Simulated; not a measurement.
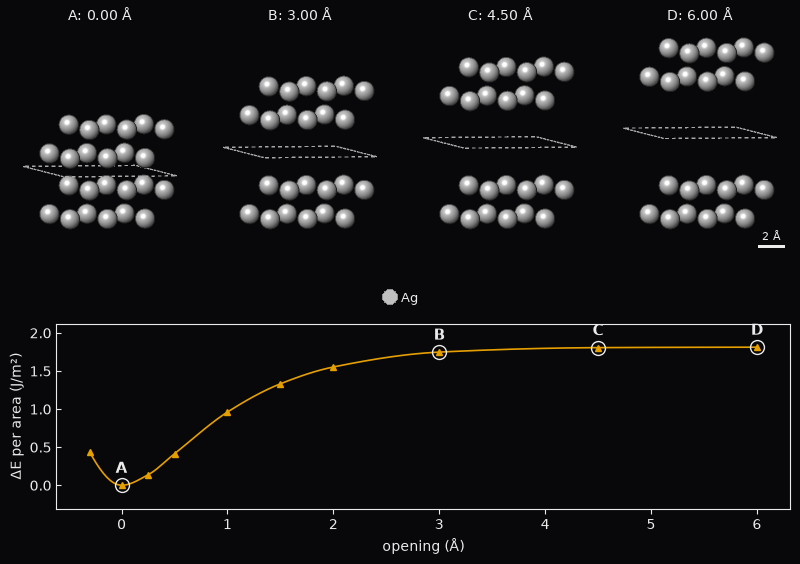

A crystal of Ag (P6_3/mmc): the crystal is pulled apart rigidly along the normal of the (0 0 1) plane of the conventional cell, at a cut between a plane of Ag below and one of Ag above, 2.37 Å apart. One cut stands in each cell, which starts 14.2 Å high; nothing is relaxed, and the dashed outline marks the cut. The lettered frames are marked on the plot. The picture is a spheres-only view of the layers on both sides of the cut, seen from the side, nearly along the cut plane.

These are results of DFT r2SCAN, scalar-relativistic, plane waves, PAW, not measurements. Settings: plane-wave cutoff 500 eV; k-point mesh 23 × 23 × 5; occupations gaussian; smearing width 0.15 eV; no spin polarisation. Energies (free energies at the smearing named) are counted from the relaxed crystal.

> Read off the main features of the energy profile.

At the widest opening, 6.00 Å, the energy has risen by 1.813 J/m², where the curve has levelled off: this is the ideal work of separation, the sum of the two unrelaxed surface energies of a slab 14.2 Å thick. The steepest rise lies between 0.25 Å and 0.50 Å, with a mean traction of about 11 GPa. Pressing the cut together by 0.30 Å costs 0.433 J/m².

The computed points:

```csv
opening (Å),ΔE per area (J/m²)
−0.30,0.433
0.00,0.000
0.25,0.138
0.50,0.415
1.00,0.962
1.50,1.333
2.00,1.553
3.00,1.749
4.50,1.807
6.00,1.813
```

Run times: 10 of the runs behind this (r2SCAN single point; inputs of 6 atoms) took 60 to 94 s of wall time each (median 78 s), on 2 threads of virtual AMD Turin (Zen 5). Launch command: `dft run input.yaml --threads 2 --pin off --max-ram 5120MiB --backend cpu --events-out ev --progress --plain --runs-dir out`. The hosts were shared, so the times are rough. The program was a development build.
